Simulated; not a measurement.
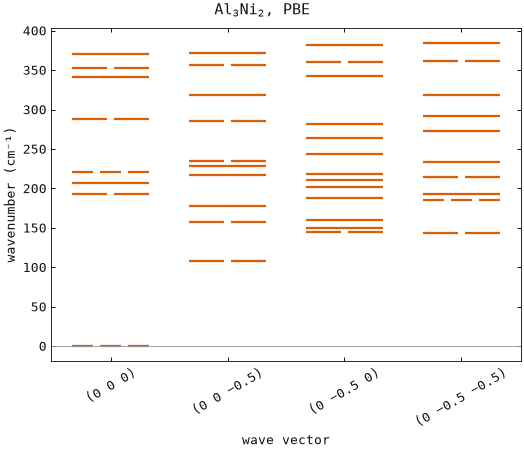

Computed with an electronic-structure code: harmonic phonon frequencies at the irreducible points of a q mesh with atoms at rest in the given cell, q in fractions of the reciprocal cell vectors, no long-range term at q = 0, imaginary frequencies are negative, the first points where there are many; plane waves with PAW datasets. Level: PBE, no spin polarisation.

wave cutoff 420 eV; k mesh 12×12×8; occupations Fermi–Dirac; smearing width 0.15 eV; pressure 0 GPa; phonon method linear response; q mesh 2×2×2.

The given structure:
```
CELL_PARAMETERS angstrom
4.04419 0.00000 0.00000
-2.02209 3.50237 0.00000
0.00000 0.00000 4.90648
ATOMIC_POSITIONS crystal
Al 0.00000 0.00000 0.00000
Al 0.33333 0.66667 0.64743
Al 0.66667 0.33333 0.35257
Ni 0.33333 0.66667 0.14661
Ni 0.66667 0.33333 0.85339
```

**Figure.** Phonon frequencies at several wave vectors (in fractions of the reciprocal vectors of the given cell) for Al₃Ni₂, space group P-3m1 (No. 164). Imaginary frequencies are drawn as negative.

No frequency is imaginary, so the structure is stable to these displacements at the wave vectors computed. The highest mode among the wave vectors computed lies at 384.5 cm⁻¹, at (0 −0.5 −0.5).

Note: levels loosely converged; metal sensitive to the k mesh; no spin polarisation, a magnetic state may lie lower.

The PBE phonon run behind this needed 36 min of wall time on one thread of Arm Neoverse V1, with a peak memory of 1.6 GiB. The command was `dft run input.yaml --threads 1 --pin off --max-ram 2560MiB --backend cpu --events-out ev --progress --plain --runs-dir out`. The host was shared with other jobs. The program was a development build.
